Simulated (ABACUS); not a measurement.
Run report: ThSb, tune calculation (part 2 of 2)

Continued. System: ThSb (2 atoms in the cell). Method: Kohn-Sham DFT of a periodic cell, PBE, PseudoDojo NC SR 0.4.1 PBE standard, unnamed-code NC actinides, no spin polarisation (ABACUS 3.10.1); cutoff 1360.57 eV, 5×5×5 k-mesh, Gaussian smearing of 0.1 eV. The structure derives from an entry of the Crystallography Open Database. It belongs to a series of runs on one base structure; here: ks_solver: genelpa.

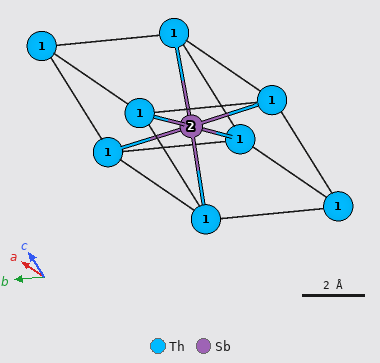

*The structure as given in the input (ball-and-stick view of the cell of the calculation, seen at an oblique angle; atoms are numbered from 1 in the order of the input).*

## What the program printed, continued
```
 LCAO ALGORITHM --------------- ION=   1  ELEC=   8--------------------------------

 Density error is 1.33064326129e-07
----------------------------------------------------------
     Energy           Rydberg                 eV
----------------------------------------------------------
 E_KohnSham     -528.9610334343      -7196.8840746748
 E_Harris       -528.9610275909      -7196.8839951718
 E_Fermi        1.1007497066         14.9764680811
----------------------------------------------------------

 LCAO ALGORITHM --------------- ION=   1  ELEC=   9--------------------------------

 Density error is 2.94680679478e-08
----------------------------------------------------------
     Energy           Rydberg                 eV
----------------------------------------------------------
 E_KohnSham     -528.9610334342      -7196.8840746738
 E_KS(sigma->0) -528.9606435808      -7196.8787704454
 E_Harris       -528.9610339155      -7196.8840812218
 E_band         -59.2503164759       -806.1419123760
 E_one_elec     -236.1062612995      -3212.3904871503
 E_Hartree      121.1342336449       1648.1158004346
 E_xc           -81.5781491679       -1109.9276609767
 E_Ewald        -332.4100769049      -4522.6711185244
 E_entropy(-TS) -0.0007797069        -0.0106084569
 E_descf        0.0000000000         0.0000000000
 E_exx          0.0000000000         0.0000000000
 E_Fermi        1.1007497727         14.9764689805
----------------------------------------------------------

 charge density convergence is achieved
 final etot is -7196.8840747 eV
 EFERMI = 14.976468981 eV

 STATE ENERGY(eV) AND OCCUPATIONS    NSPIN == 1
 1/63 kpoint (Cartesian) = 0.0000 0.0000 0.0000 (1822 pws)
       1       -69.6295      0.0160000
       2       -69.6293      0.0160000
       3       -69.6177      0.0160000
       4       -69.6177      0.0160000
       5       -69.6175      0.0160000
       6       -25.3196      0.0160000
       7       -13.8207      0.0160000
       8       -13.8182      0.0160000
       9       -13.7674      0.0160000
      10       -13.7674      0.0160000
      11       -13.7663      0.0160000
      12       -3.08290      0.0160000
      13       -3.07432      0.0160000
      14       -3.07418      0.0160000
      15        4.44035      0.0160000
      16        13.6889      0.0160000
      17        13.6893      0.0160000
      18        13.6982      0.0160000
      19        14.8893      0.0142599
      20        14.9180      0.0127349
      21        14.9188      0.0126845
      22        15.8143        0.00000
      23        15.8344        0.00000

 2/63 kpoint (Cartesian) = -0.031656 0.031656 0.031656 (1809 pws)
       1       -69.6295      0.0320000
       2       -69.6293      0.0320000
       3       -69.6177      0.0320000
       4       -69.6177      0.0320000
       5       -69.6175      0.0320000
       6       -25.3149      0.0320000
       7       -13.8223      0.0320000
       8       -13.8198      0.0320000
       9       -13.7670      0.0320000
      10       -13.7666      0.0320000
      11       -13.7657      0.0320000
      12       -3.26168      0.0320000
      13       -3.08233      0.0320000
      14       -3.07714      0.0320000
      15        4.99549      0.0320000
      16        12.0958      0.0320000
      17        12.8084      0.0320000
      18        12.8276      0.0320000
      19        14.9009      0.0274398
      20        15.3181    2.17209e-08
      21        15.3237    1.45331e-08
      22        16.3133        0.00000
      23        16.3159        0.00000

 3/63 kpoint (Cartesian) = -0.063311 0.063311 0.063311 (1805 pws)
       1       -69.6295      0.0320000
       2       -69.6293      0.0320000
       3       -69.6177      0.0320000
       4       -69.6177      0.0320000
       5       -69.6175      0.0320000
       6       -25.3073      0.0320000
       7       -13.8249      0.0320000
       8       -13.8225      0.0320000
       9       -13.7666      0.0320000
      10       -13.7652      0.0320000
      11       -13.7644      0.0320000
      12       -3.52804      0.0320000
      13       -3.08655      0.0320000
      14       -3.08149      0.0320000
      15        6.10392      0.0320000
      16        10.2574      0.0320000
      17        11.9697      0.0320000
      18        11.9778      0.0320000
      19        15.4096    1.44471e-11
      20        15.9750        0.00000
      21        15.9759        0.00000
      22        16.5376        0.00000
      23        16.5435        0.00000

 4/63 kpoint (Cartesian) = 0.031656 -0.031656 0.031656 (1811 pws)
       1       -69.6295      0.0320000
       2       -69.6293      0.0320000
       3       -69.6177      0.0320000
       4       -69.6177      0.0320000
       5       -69.6175      0.0320000
       6       -25.3149      0.0320000
       7       -13.8223      0.0320000
       8       -13.8198      0.0320000
       9       -13.7670      0.0320000
      10       -13.7666      0.0320000
      11       -13.7657      0.0320000
      12       -3.26183      0.0320000
      13       -3.08227      0.0320000
      14       -3.07713      0.0320000
      15        4.99561      0.0320000
      16        12.0949      0.0320000
      17        12.8089      0.0320000
      18        12.8295      0.0320000
      19        14.8999      0.0275372
      20        15.3179    2.20763e-08
      21        15.3234    1.48765e-08
      22        16.3128        0.00000
      23        16.3160        0.00000

 5/63 kpoint (Cartesian) = 0.0000 0.0000 0.063311 (1816 pws)
       1       -69.6295      0.0320000
       2       -69.6293      0.0320000
       3       -69.6177      0.0320000
       4       -69.6177      0.0320000
       5       -69.6175      0.0320000
       6       -25.3136      0.0320000
       7       -13.8216      0.0320000
       8       -13.8189      0.0320000
       9       -13.7679      0.0320000
      10       -13.7658      0.0320000
      11       -13.7648      0.0320000
      12       -3.22375      0.0320000
      13       -3.13281      0.0320000
      14       -3.12495      0.0320000
      15        5.04578      0.0320000
      16        11.5843      0.0320000
      17        13.2967      0.0320000
      18        13.3619      0.0320000
      19        14.0646      0.0320000
      20        15.7761        0.00000
      21        15.8307        0.00000
      22        16.0084        0.00000
      23        16.2705        0.00000

 6/63 kpoint (Cartesian) = -0.031656 0.031656 0.094967 (1806 pws)
       1       -69.6295      0.0320000
       2       -69.6293      0.0320000
       3       -69.6177      0.0320000
       4       -69.6177      0.0320000
       5       -69.6175      0.0320000
       6       -25.3073      0.0320000
       7       -13.8215      0.0320000
       8       -13.8194      0.0320000
       9       -13.7675      0.0320000
      10       -13.7646      0.0320000
      11       -13.7636      0.0320000
      12       -3.42153      0.0320000
      13       -3.15549      0.0320000
      14       -3.14635      0.0320000
      15        5.62734      0.0320000
      16        10.9923      0.0320000
      17        12.3635      0.0320000
      18        12.7206      0.0320000
      19        14.4449      0.0320000
      20        16.0874        0.00000
      21        16.1455        0.00000
      22        16.3704        0.00000
      23        16.4498        0.00000

[... levels at 57 further k points ...]

 correction force for each atom along direction 1 is -2.07977e-06
 correction force for each atom along direction 2 is -7.73674e-07
 correction force for each atom along direction 3 is -1.06812e-06
------------------------------------------------------------------------------------------
 TOTAL-FORCE (eV/Angstrom)
------------------------------------------------------------------------------------------
                       Th1        -0.7361365300         0.0904801627         0.0238768141
                       Sb1         0.7361365300        -0.0904801627        -0.0238768141
------------------------------------------------------------------------------------------

----------------------------------------------------------------
 TOTAL-STRESS (KBAR)
----------------------------------------------------------------
        36.0249102192         0.3585000070         0.1003612839
         0.3585000070        28.5691223223        -0.0093322735
         0.1003612839        -0.0093322735        28.4634828314
----------------------------------------------------------------
 TOTAL-PRESSURE: 31.019172 KBAR

 --------------------------------------------
 !FINAL_ETOT_IS -7196.8840746738287635 eV
 --------------------------------------------
```

## Standard output
```
ABACUS v3.10.1

               Atomic-orbital Based Ab-initio Computation at UStc

%%%%%%%%%%%%%%%%%%%%%%%%%%%%%%%%%%%%%%%%%%%%%%%%%%%%%%%%%%%%%%%%%%%%%%%%%%%%%%%%%%%%%%%%%%%%%%%%%%%%%%%%%
 Warning: the number of valence electrons in pseudopotential > 4 for Th: [Rn] 6d2 7s2
 Warning: the number of valence electrons in pseudopotential > 5 for Sb: [Kr] 4d10 5s2 5p3
 Pseudopotentials with additional electrons can yield (more) accurate outcomes, but may be less efficient.
 If you're confident that your chosen pseudopotential is appropriate, you can safely ignore this warning.
%%%%%%%%%%%%%%%%%%%%%%%%%%%%%%%%%%%%%%%%%%%%%%%%%%%%%%%%%%%%%%%%%%%%%%%%%%%%%%%%%%%%%%%%%%%%%%%%%%%%%%%%%

 UNIFORM GRID DIM        : 54 * 54 * 54
 UNIFORM GRID DIM(BIG)   : 27 * 27 * 27
 ---------------------------------------------------------
 Self-consistent calculations for electrons
 ---------------------------------------------------------
 SPIN    KPOINTS         PROCESSORS  THREADS     NBASE
 1       63              4           4           56
 ---------------------------------------------------------
 Use Systematically Improvable Atomic bases
 ---------------------------------------------------------
 ELEMENT ORBITALS        NBASE       NATOM       XC
 Th      3s2p3d2f-8au    38          1
 Sb      2s2p2d-8au      18          1
 ---------------------------------------------------------
 Initial plane wave basis and FFT box
 ---------------------------------------------------------
 -------------------------------------------
 SELF-CONSISTENT :
 -------------------------------------------
 START CHARGE      : atomic
 ITER       ETOT/eV          EDIFF/eV         DRHO     TIME/s
 GE1     -7.19674672e+03   0.00000000e+00   3.0625e-02   0.69
 GE2     -7.19685882e+03  -1.12105822e-01   9.5669e-03   0.59
 GE3     -7.19688156e+03  -2.27361504e-02   4.1504e-03   0.66
 GE4     -7.19688406e+03  -2.50044927e-03   5.9719e-04   0.63
 GE5     -7.19688407e+03  -1.49381297e-05   3.3171e-05   0.69
 GE6     -7.19688407e+03  -2.45577468e-07   6.9261e-06   0.63
 GE7     -7.19688407e+03  -1.86388048e-09   1.7362e-06   0.60
 GE8     -7.19688407e+03   6.92961374e-10   1.3306e-07   0.61
 GE9     -7.19688407e+03   9.88398031e-10   2.9468e-08   0.61
----------------------------------------------------------------
 TOTAL-STRESS (KBAR)
----------------------------------------------------------------
        36.0249102192         0.3585000070         0.1003612839
         0.3585000070        28.5691223223        -0.0093322735
         0.1003612839        -0.0093322735        28.4634828314
----------------------------------------------------------------
 TOTAL-PRESSURE: 31.019172 KBAR
```

## File mulliken.txt
```
 0
CALCULATE THE MULLIkEN ANALYSIS FOR EACH ATOM
 Total charge:	37
Decomposed Mulliken populations
0                             Zeta of Th              Spin 1
s                                      0              2.0006
s                                      1              0.5763
s                                      2             -0.0221
SUM OVER M+Zeta                                       2.5548

pz                                     0              1.9845
px                                     0              1.9836
py                                     0              1.9845
SUM OVER M                                            5.9526
pz                                     1              0.0921
px                                     1              0.0928
py                                     1              0.0921
SUM OVER M                                            0.2769
SUM OVER M+Zeta                                       6.2296

dz^2                                   0              2.0001
dxz                                    0              2.0000
dyz                                    0              2.0000
dx^2-y^2                               0              2.0001
dxy                                    0              2.0000
SUM OVER M                                           10.0002
dz^2                                   1              0.4384
dxz                                    1              0.4518
dyz                                    1              0.4519
dx^2-y^2                               1              0.4396
dxy                                    1              0.4518
SUM OVER M                                            2.2335
dz^2                                   2             -0.0658
dxz                                    2              0.0120
dyz                                    2              0.0120
dx^2-y^2                               2             -0.0658
dxy                                    2              0.0120
SUM OVER M                                           -0.0956
SUM OVER M+Zeta                                      12.1382

fz^3                                   0              0.1054
fxz^2                                  0              0.0761
fyz^2                                  0              0.0748
fzx^2-zy^2                             0              0.0563
fxyz                                   0              0.0430
fx^3-3*xy^2                            0              0.0887
f3yx^2-y^3                             0              0.0869
SUM OVER M                                            0.5311
fz^3                                   1              0.0456
fxz^2                                  1              0.0420
fyz^2                                  1              0.0417
fzx^2-zy^2                             1              0.0395
fxyz                                   1              0.0270
fx^3-3*xy^2                            1              0.0432
f3yx^2-y^3                             1              0.0435
SUM OVER M                                            0.2824
SUM OVER M+Zeta                                       0.8136

SUM OVER M+Zeta+L                                    21.7362

Total Charge on atom:                 Th             21.7362


1                             Zeta of Sb              Spin 1
s                                      0              1.8395
s                                      1              0.0082
SUM OVER M+Zeta                                       1.8477

pz                                     0              1.0768
px                                     0              1.0723
py                                     0              1.0767
SUM OVER M                                            3.2258
pz                                     1             -0.0155
px                                     1             -0.0153
py                                     1             -0.0155
SUM OVER M                                           -0.0464
SUM OVER M+Zeta                                       3.1795

dz^2                                   0              1.9993
dxz                                    0              2.0001
dyz                                    0              2.0001
dx^2-y^2                               0              1.9993
dxy                                    0              2.0001
SUM OVER M                                            9.9988
dz^2                                   1              0.0282
dxz                                    1              0.0604
dyz                                    1              0.0602
dx^2-y^2                               1              0.0287
dxy                                    1              0.0604
SUM OVER M                                            0.2378
SUM OVER M+Zeta                                      10.2366

SUM OVER M+Zeta+L                                    15.2638

Total Charge on atom:                 Sb             15.2638
```

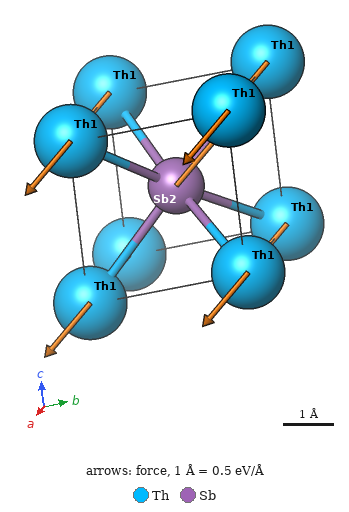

*Forces on the atoms as orange arrows (ball-and-stick view of the cell of the calculation, seen slightly off an axis; atoms are numbered from 1 in the order of the input).*

The largest act on Th1 (0.74 eV/Å); Sb2 (0.74 eV/Å). The geometry is not a stationary point of this energy.

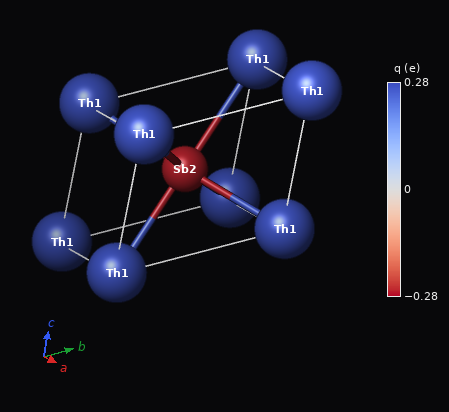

*Mulliken charges, as the colour of each atom (ball-and-stick view of the cell of the calculation, seen slightly off an axis; atoms are numbered from 1 in the order of the input).*

By element: Th +0.26 and Sb −0.26 e.

This output came from the following input.

## Input
```
INPUT_PARAMETERS
suffix              ThSb
calculation         scf
basis_type          lcao
pseudo_dir          ./
orbital_dir         ./
symmetry            1
dft_functional      pbe
ecutwfc             100
pseudo_rcut         10
nspin               1
nbands              23
ks_solver           genelpa
smearing_method     gauss
smearing_sigma      0.00734986
scf_thr             1e-07
scf_nmax            60
mixing_type         broyden
mixing_beta         0.7
cal_force           1
cal_stress          1
out_mul             1
```

## File STRU
```
ATOMIC_SPECIES
Th 232.0377 Th.upf
Sb 121.7600 Sb.upf

NUMERICAL_ORBITAL
Th_confined-atom_8au_3s2p3d2f.orb
Sb_confined-atom_8au_2s2p2d.orb

LATTICE_CONSTANT
1.8897261246

LATTICE_VECTORS
0.0000000000 3.1590000000 3.1590000000
3.1590000000 0.0000000000 3.1590000000
3.1590000000 3.1590000000 0.0000000000

ATOMIC_POSITIONS
Direct

Th
0.0
1
-0.0016080000 0.0141910000 0.0083110000 1 1 1

Sb
0.0
1
0.5149470000 0.4985840000 0.4953400000 1 1 1
```

## File KPT
```
K_POINTS
0
Gamma
5 5 5 0 0 0
```

Launched with:
```bash
OMP_NUM_THREADS=1 mpirun -np 4 abacus > log
```

## Summary

- outcome: converged
- space group (tolerance 0.01 Å): Cm (8)
- electrons treated: 37
- free energy: −7196.8841 eV
- Fermi energy of the self-consistent step: 14.976 eV
- gap on the k-point mesh: none (metallic)
- pressure: 3.10 GPa
- largest force (length of the vector): 0.742 eV/Å
- hardware: 4 threads of Intel Xeon (Granite Rapids), 64 GiB of memory available, shared host
- wall time: 7 s (CPU time 28 s)
- peak memory: 0.6 GiB

## Remarks

Points of doubt noted for this run: home made orbitals. Spin–orbit coupling is left out, which matters for Th.
